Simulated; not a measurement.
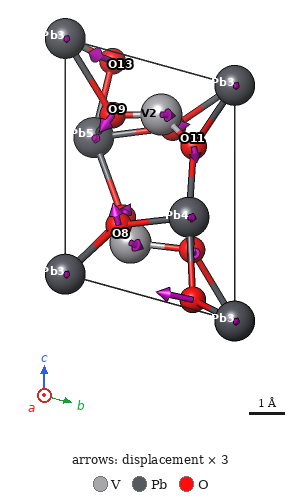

This is a relaxation of solid V2Pb3O8 (set up in C2). The starting structure is drawn; purple arrows show the displacements, magnified 3 times.

Style: ball-and-stick. Shown: the cell of the calculation, along the a axis.

The calculation used DFT, PBE, plane-wave PAW, default files, scalar-relativistic, frozen cores.

Input file:
```yaml
crystal:
  lattice:
    - [4.6739977549, -3.0955, 0.0]
    - [4.6739977549, 3.0955, 0.0]
    - [-3.3437702412, 0.0, 6.6686430834]
  atoms:
    - { symbol: V, position: [0.433, 0.385, 0.21] }
    - { symbol: V, position: [0.615, 0.567, 0.79] }
    - { symbol: Pb, position: [0.0, 0.0, 0.0] }
    - { symbol: Pb, position: [0.832, 0.73, 0.387] }
    - { symbol: Pb, position: [0.27, 0.168, 0.613] }
    - { symbol: O, position: [0.366, 0.748, 0.252] }
    - { symbol: O, position: [0.252, 0.634, 0.748] }
    - { symbol: O, position: [0.721, 0.315, 0.27] }
    - { symbol: O, position: [0.685, 0.279, 0.73] }
    - { symbol: O, position: [0.242, 0.34, 0.307] }
    - { symbol: O, position: [0.66, 0.758, 0.693] }
    - { symbol: O, position: [0.721, 0.753, 0.041] }
    - { symbol: O, position: [0.247, 0.279, 0.959] }
kpoints:
  mp_grid: { grid: [5, 5, 4] }
scf:
  occupations: { method: fermi_dirac, width: 0.02 }
hamiltonian:
  xc: pbe
  pseudopotentials: { kind: paw, frozen_core: stored }
output:
  forces: true
  stress: true
  populations: true
  efg: { quadrupole_moments_barn: { V: -0.052, O: -0.02558 } }
relax:
  f_tol: 0.02
  max_steps: 60
```

Command:
```bash
dft run input.yaml --threads 1 --pin off --max-ram 3072MiB --backend cpu --events-out ev --progress --plain --runs-dir out
```

### What happened in the run?

The largest moves, 0.39 Å, are those of O12 and O13. O12 goes along [2 −3 0]. By element the largest moves are O 0.39 Å, V 0.18 Å, Pb 0.09 Å. The cell stays as it was. Near-neighbour distances that change, for instance: V1–O8 1.435 → 1.724 Å, Pb4–O11 2.725 → 2.584 Å, Pb4–O6 2.399 → 2.525 Å, Pb3–O12 2.612 → 2.735 Å. Among the angles between lasting bonds that change: O9–V2–O11 127.1° → 112.2°, O9–V2–O12 122.7° → 108.4°, O11–V2–O12 94.4° → 106.6°. The space group stays C2 (No. 5). Over 6 geometry steps the energy falls by 448 meV per atom. Largest force component: 16 eV/Å at the start, 0.016 eV/Å at the end.

The run behind this (13 atoms in its input) took 10 min of wall time on one thread of AMD EPYC (Zen 3), with a peak memory of 0.73 GiB. The host was shared, so the time is rough. The program was a development build.
